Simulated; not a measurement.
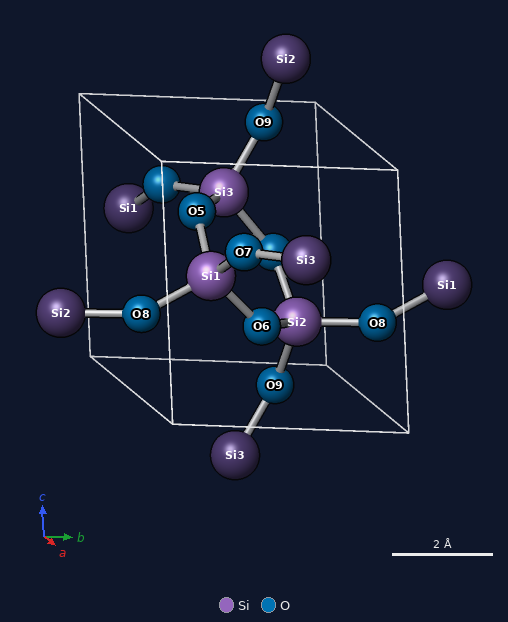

**Figure 1.** The input geometry of run A (ball-and-stick view of the cell of the calculation, seen slightly off an axis; neighbours outside the cell are drawn fainter; atoms are numbered from 1 in the order of the input). An atom can appear more than once, as a periodic image. Near neighbours in the periodic cell (some may lie outside the picture): Si has 4 O at 1.62 to 1.64 Å; O has 2 Si at 1.62 to 1.64 Å.

**Two runs on SiO2**

System: SiO2 (9 atoms in the cell).
Method of run A: DFT r2SCAN, scalar-relativistic, plane waves, PAW, no spin polarisation.

The structure derives from a Materials Project entry. Text and figures count atoms from 1; the logs count them from 0 in places.

### Input file, run A
```yaml
crystal:
  lattice:
    - [4.0200394256, 2.3209708445, 2.6318872008]
    - [-4.0200394256, 2.3209708445, 2.6318872008]
    - [0.0, -4.6419416891, 2.6318872008]
  atoms:
    - { symbol: Si, position: [0.7146837089, 0.2853162911, 0.5] }
    - { symbol: Si, position: [0.5, 0.7146837089, 0.2853162911] }
    - { symbol: Si, position: [0.2853162911, 0.5, 0.7146837089] }
    - { symbol: O, position: [0.3093517594, 0.6906482406, 0.5] }
    - { symbol: O, position: [0.5, 0.3093517594, 0.6906482406] }
    - { symbol: O, position: [0.6906482406, 0.5, 0.3093517594] }
    - { symbol: O, position: [0.0, 0.3340182142, 0.6659817858] }
    - { symbol: O, position: [0.6659817858, 0.0, 0.3340182142] }
    - { symbol: O, position: [0.3340182142, 0.6659817858, 0.0] }
basis:
  ecutwfc: 500
kpoints:
  mp_grid: { grid: [6, 6, 6] }
  band_path:
    path:
      - [[0.0, 0.0, 0.0], [0.5, 0.0, 0.0], [0.5, -0.5, 0.5], [0.3809774, -0.6190226, 0.3809774]]
      - [[0.3809774, 0.3809774, 0.3809774], [0.0, 0.0, 0.0], [0.5, -0.5, 0.0]]
    npoints: 14
hamiltonian:
  xc: r2scan
scf:
  occupations: { method: gaussian, width: 0.02 }
  n_extra_bands: 22
output:
  forces: true
  stress: true
  eigenvalues: true
  populations: true
  dos: { projected: true, de: 0.02, nscf_kmesh: { grid: [9, 9, 9] } }
  bader: true
  write_density: true
  write_potential: true
  elf: true
  volumetric_format: npy
```

Launched with:
```bash
dft run input.yaml --threads 2 --pin off --max-ram 5120MiB --backend cpu --events-out ev --progress --plain --runs-dir out
```

Hardware: 2 threads of Arm Neoverse V2, 24 GiB of memory available, shared host.

### Output, shortened to warnings, some set-up lines, iterations and results (run A)
```
WARN: The input density's exchange-correlation potential varies sharply where the density is thin. Do not read a vacuum level from v_tot or v_xc, or from such a field of the output density. On a cell that repeats whose density bears no net charge and no dipole along the vacuum's axis use v_es (v_loc + v_h of the components); under efield.dipole_correction with no amplitude use v_es + v_field, …
Basis set: ecut = 500 eV, 3765 PW (Γ), exchange–correlation on 160×160×160 points (64 copies of the dense FFT grid, shifted against one another)
Symmetry: 6 space group operations
k-points: 32 of 216 (time reversal used)
Initial density: superposition of atomic densities (neutral atoms: chi_scale 0, normalization atom), corrected by the library's trained network
[...]
SCF iter   1: F=—  HF=-5339.648021 eV  |F-HF|=—  |Δ(HF+E_count)|=         —  Δρ=6.47e-3  dr2=6.69e-2  dr2_τ=7.40e-1  ethr=1.77e-3  ⟨swp⟩=6.2  Hψ=7484  notcnv=0  defer=255
SCF iter   2: F=—  HF=-5339.889497 eV  |F-HF|=—  |Δ(HF+E_count)|=   2.41e-1  Δρ=4.14e-3  dr2=1.57e-2  dr2_τ=1.60e-3  ethr=1.39e-4  ⟨swp⟩=3.0  Hψ=2878  notcnv=0  defer=513
SCF iter   3: F=—  HF=-5339.889025 eV  |F-HF|=—  |Δ(HF+E_count)|=   4.72e-4  Δρ=8.86e-4  dr2=1.03e-3  dr2_τ=2.17e-4  ethr=3.26e-5  ⟨swp⟩=2.0  Hψ=1726  notcnv=0  defer=513
SCF iter   4: F=—  HF=-5339.889026 eV  |F-HF|=—  |Δ(HF+E_count)|=   9.91e-7  Δρ=2.69e-4  dr2=6.72e-5  dr2_τ=1.09e-5  ethr=2.14e-6  ⟨swp⟩=2.0  Hψ=1876  notcnv=0  defer=513
SCF iter   5: F=—  HF=-5339.889026 eV  |F-HF|=—  |Δ(HF+E_count)|=   8.29e-7  Δρ=8.47e-5  dr2=6.01e-6  dr2_τ=9.48e-7  ethr=1.40e-7  ⟨swp⟩=2.0  Hψ=1538  notcnv=0  defer=513
SCF iter   6: F=—  HF=-5339.889034 eV  |F-HF|=—  |Δ(HF+E_count)|=   7.16e-6  Δρ=3.04e-5  dr2=1.45e-6  dr2_τ=8.17e-8  ethr=1.25e-8  ⟨swp⟩=2.0  Hψ=1531  notcnv=0  defer=513
SCF iter   7: F=-5339.889035 eV  HF=-5339.889034 eV  |F-HF|=1.58e-7  |Δ(HF+E_count)|=   7.66e-7  Δρ=5.57e-6  dr2=7.04e-8  dr2_τ=2.19e-9  ethr=2.08e-10  ⟨swp⟩=17.8  Hψ=12953  …
SCF 1 converged in 7 iterations: F = -5339.889035 eV  dr2 = 7.04e-8
NSCF: frozen V_eff on 72 k-points
NSCF: frozen V_eff on 85 k-points
WARN: The input density's exchange-correlation potential varies sharply where the density is thin. Do not read a vacuum level from v_tot or v_xc, or from such a field of the output density. On a cell that repeats whose density bears no net charge and no dipole along the vacuum's axis use v_es …
SCF converged after 7 iterations
Free energy (F): -5339.889035 eV
Harris-Foulkes:  -5339.889034 eV  (|F-HF|=1.58e-7)
Internal energy: -5339.889035 eV  (E = F + TS)
E sigma→0 (E₀):  -5339.889035 eV
Fermi energy:    2.814407 eV
--- Per-component energies (eV) ---
  E_band       = -349.659546
  E_kinetic    = 1209.660687
[...]
```

The input of run B differs as follows (lines with − go, lines with + come):
```diff
-  ecutwfc: 500
+  ecutwfc: 420
-  xc: r2scan
+  xc: pbe
```

How does run B compare with run A?

The total energies belong to different methods, so their difference says nothing on which is more stable or more accurate. The gap on the mesh goes from 6.23 to 5.57 eV. The pressure goes from −3.96 to 0.01 GPa. The largest force goes from 0.432 to 0.002 eV/Å. The functional changes from r2SCAN to PBE. The number of SCF iterations is the same. The plane waves at Γ go from 3765 to 2841.

### Output, shortened to warnings, some set-up lines, iterations and results (run B)
```
WARN: The input density's exchange-correlation potential varies sharply where the density is thin. Do not read a vacuum level from v_tot or v_xc, or from such a field of the output density. On a cell that repeats whose density bears no net charge and no dipole along the vacuum's axis use v_es (v_loc + v_h of the components); under efield.dipole_correction with no amplitude use v_es + v_field, …
Basis set: ecut = 420 eV, 2841 PW (Γ), exchange–correlation on 72×72×72 points (8 copies of the dense FFT grid, shifted against one another)
Symmetry: 6 space group operations
k-points: 32 of 216 (time reversal used)
Initial density: superposition of atomic densities (neutral atoms: chi_scale 0, normalization atom), corrected by the library's trained network
[...]
SCF iter   1: F=—  HF=-5322.063956 eV  |F-HF|=—  |Δ(HF+E_count)|=         —  Δρ=2.09e-3  dr2=5.44e-3  ethr=1.77e-3  ⟨swp⟩=6.0  Hψ=7374  notcnv=0  defer=247
SCF iter   2: F=—  HF=-5322.065215 eV  |F-HF|=—  |Δ(HF+E_count)|=   1.26e-3  Δρ=8.04e-4  dr2=6.82e-4  ethr=1.13e-5  ⟨swp⟩=2.0  Hψ=2411  notcnv=0  defer=510
SCF iter   3: F=—  HF=-5322.065605 eV  |F-HF|=—  |Δ(HF+E_count)|=   3.90e-4  Δρ=3.05e-4  dr2=1.44e-4  ethr=1.42e-6  ⟨swp⟩=2.0  Hψ=1614  notcnv=0  defer=510
SCF iter   4: F=—  HF=-5322.065678 eV  |F-HF|=—  |Δ(HF+E_count)|=   7.27e-5  Δρ=1.30e-4  dr2=2.14e-5  ethr=3.00e-7  ⟨swp⟩=2.0  Hψ=1607  notcnv=0  defer=510
SCF iter   5: F=—  HF=-5322.065298 eV  |F-HF|=—  |Δ(HF+E_count)|=   3.80e-4  Δρ=3.85e-5  dr2=1.78e-6  ethr=4.46e-8  ⟨swp⟩=2.0  Hψ=1543  notcnv=0  defer=510
SCF iter   6: F=—  HF=-5322.065297 eV  |F-HF|=—  |Δ(HF+E_count)|=   8.36e-7  Δρ=1.28e-5  dr2=1.77e-7  ethr=3.72e-9  ⟨swp⟩=2.0  Hψ=1532  notcnv=0  defer=510
SCF iter   7: F=-5322.065297 eV  HF=-5322.065297 eV  |F-HF|=9.36e-9  |Δ(HF+E_count)|=   1.03e-7  Δρ=2.52e-6  dr2=9.14e-9  ethr=2.08e-10  ⟨swp⟩=18.3  Hψ=12333  notcnv=0
SCF 1 converged in 7 iterations: F = -5322.065297 eV  dr2 = 9.14e-9
NSCF: frozen V_eff on 72 k-points
NSCF: frozen V_eff on 85 k-points
WARN: The input density's exchange-correlation potential varies sharply where the density is thin. Do not read a vacuum level from v_tot or v_xc, or from such a field of the output density. On a cell that repeats whose density bears no net charge and no dipole along the vacuum's axis use v_es …
SCF converged after 7 iterations
Free energy (F): -5322.065297 eV
Harris-Foulkes:  -5322.065297 eV  (|F-HF|=9.36e-9)
Internal energy: -5322.065297 eV  (E = F + TS)
E sigma→0 (E₀):  -5322.065297 eV
Fermi energy:    2.920752 eV
--- Per-component energies (eV) ---
  E_band       = -315.000070
  E_kinetic    = 1203.337219
[...]
```

### The two runs side by side

| quantity | run A | run B |
| --- | --- | --- |
| outcome | converged | converged |
| free energy per atom (eV) | −593.3210 | −591.3406 |
| gap on the mesh (eV) | 6.23 | 5.57 |
| pressure (GPa) | −3.96 | 0.01 |
| largest force (eV/Å) | 0.432 | 0.002 |
| SCF iterations | 7 | 7 |
| irreducible k-points | 32 | 32 |
| plane waves at Γ | 3765 | 2841 |
| wall time (shared host) | 2 min | 86 s |

For both runs: Warnings: the exchange-correlation potential is rough where the density is thin.
